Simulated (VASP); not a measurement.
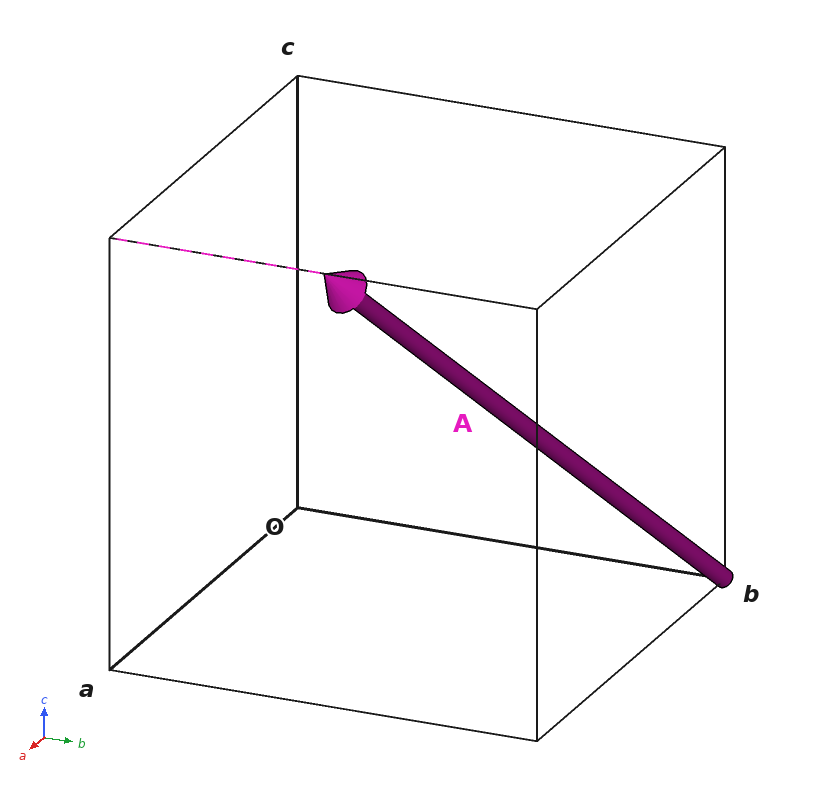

For CeH2, an entry of the Crystallography Open Database, as set up for an electronic-structure calculation: the arrow starts at a corner of the unit cell and ends on its surface; where a tip isn't a corner, dashed lines run from it parallel to the axes. All values are computed from the atomic coordinates in the standard setting (tolerance 0.002 Å).

a = 5.590 Å, b = 5.590 Å, c = 5.590 Å, α = 90.00°, β = 90.00°, γ = 90.00°.

### Give [uvw] of the arrow.

Arrow A runs from (0, 1, 0) to (1, 1/2, 1), so [2 −1 2].

### How long is the vector ua + vb + wc?

16.770 Å.

Run time: the PBE single point behind this (3 atoms in its input) took 2.4 min of wall time on one MPI rank of Intel Xeon Platinum 8375C (Ice Lake). The host was shared with other jobs, which can slow a run.
